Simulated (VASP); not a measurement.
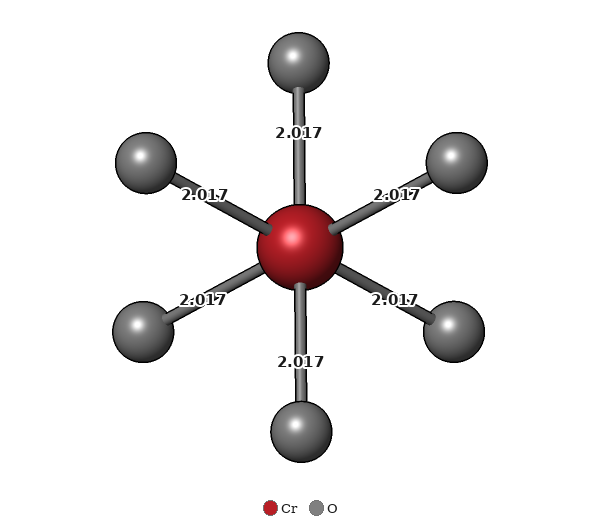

The surroundings of site Cr1 (at 0.000, 0.000, 0.000) in NaCrO₂ (R-3m), with bond lengths in Å.

Source of the atomic positions: a cell listed in the Materials Project, as set up for an electronic-structure calculation.

```xyz
12
Lattice="2.9908 0.0000 0.0000 -1.4954 2.5901 0.0000 0.0000 0.0000 15.7623" Properties=species:S:1:pos:R:3 pbc="T T T"
Cr    0.0000    0.0000    0.0000
Na    1.4954    0.8634   13.1353
O     0.0000    0.0000   11.5507
O     0.0000    1.7267   14.7199
Cr    1.4954    0.8634    5.2541
Na    0.0000    1.7267    2.6271
O     1.4954    0.8634    1.0425
O     0.0000    0.0000    4.2116
Cr    0.0000    1.7267   10.5082
Na    0.0000    0.0000    7.8812
O     0.0000    1.7267    6.2966
O     1.4954    0.8634    9.4657
```

Bond valence s = exp((R0 − d)/b), R0 fitted to published crystal structures with b = 0.37 Å; R0 in Å: Cr3+–O 1.718.

Calculate the bond-valence sum of Cr1 from the bonds drawn.

Answer. 6 × 0.446 = 2.67 v.u., against a formal valence of 3: underbonded (bonds long for this ion) by 0.33.

Further R0 (Å): Na+–O 1.774.

And over the whole structure?

Answer.
| site | x, y, z | formal valence | bond-valence sum | difference |
| --- | --- | --- | --- | --- |
| Cr1 | 0.000, 0.000, 0.000 | +3 | 2.72 | -0.28 |
| Na1 | 0.667, 0.333, 0.833 | +1 | 1.33 | 0.33 |
| O1 | 0.000, 0.000, 0.733 | −2 | 2.02 | 0.02 |

These sums include all anions within 5 Å. The global instability index (root mean square of the differences over all atoms) is 0.22 v.u.: above 0.2, which by the usual rule of thumb marks a strained structure. The cell was not relaxed for this table, and a volume that is off by a few per cent shifts all sums together.

Run time: the PBE single point behind this (4 atoms in its input) took 16 min on one MPI rank of Intel Xeon Platinum 8259CL (Skylake/Cascade Lake). Launch command: `mpirun -np 1 vasp_std > vasp.out`. The host was shared with other jobs.
